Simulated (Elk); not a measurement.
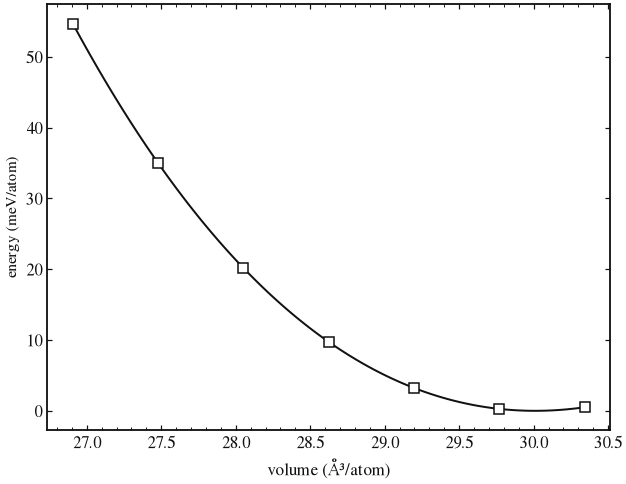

The picture above shows the energy against volume.

Calculation (Elk 11.2.3 (patched build)): all-electron LAPW DFT, no spin polarisation; energies at scaled volumes of the given cell, shape and fractions fixed, counted from the fit's minimum, third-order Birch-Murnaghan fit. Level: PBE.

**For which of these solids was it computed?**
A. GaSb, F-43m (No. 216)
B. Li, P6_3/mmc (No. 194)
C. Ba₂N, R-3m (No. 166)

A, GaSb: energy from 0.25 meV/atom to 54.65 meV/atom, V0 30.01 Å³/atom, B0 44.7 GPa. The others give: Ba₂N, energy from 0.01 meV/atom to 12.26 meV/atom, V0 34.97 Å³/atom, B0 30.3 GPa; Li, energy from 0.04 meV/atom to 10.74 meV/atom, V0 20.2 Å³/atom, B0 13.9 GPa.

For Ba₂N, limits of the calculation: shape and atomic fractions are frozen while scaling, which makes layered, chain and framework solids too stiff.

For Li, limits of the calculation: shape and atomic fractions are frozen while scaling, which makes layered, chain and framework solids too stiff.

Wall times: PBE single point (2 runs, 2 atoms), 6.6 to 11 min each; PBE equation of state (3 atoms), 21 min. They ran on 4 threads of various Arm Neoverse and Intel Xeon processors. Launch command: `OMP_NUM_THREADS=4 elk`. The times give a sense of scale, and aren't a controlled comparison. The hosts were shared with other jobs.
